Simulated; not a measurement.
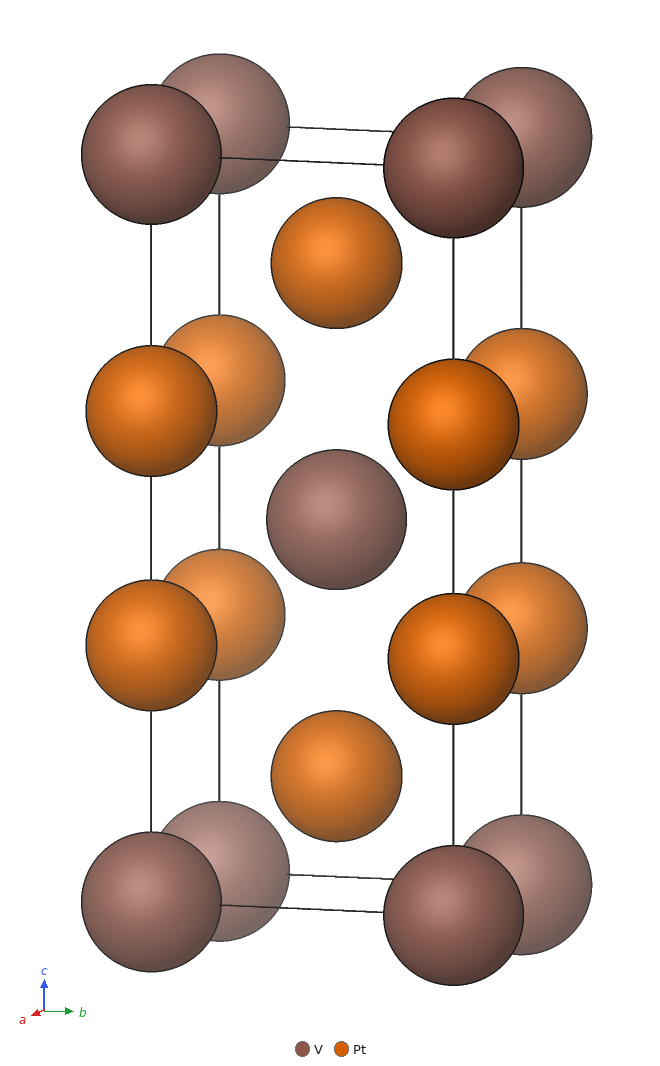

Spheres-only drawing of the structure, looking slightly off an axis. One conventional unit cell is framed, with atoms on its boundary repeated.

### What is the formula unit?

VPt2. The cell holds 2 V, 4 Pt, counting shared atoms by their share.

### Identify the Bravais lattice.

Body-centred orthorhombic.

### State the space group and its number.

Immm (No. 71), with V on 2a and Pt on 4i.

It goes back to a structure as deposited in the Crystallography Open Database. It was relaxed with the program, DFT PBEsol, scalar-relativistic, plane waves, PAW under a constraint or pressure on the cell, so some stress remains.

At this level of theory the run's own cell isn't at rest (compressed, at 15 GPa), so its distances can differ from those at equilibrium, the more so the softer the solid.

The PBEsol cell relaxation behind this (6 atoms in its input) took 6.8 min of wall time on one thread of Arm Neoverse N1, with a peak memory of 0.72 GiB. The host was shared, so the time is rough. The program was a development build.
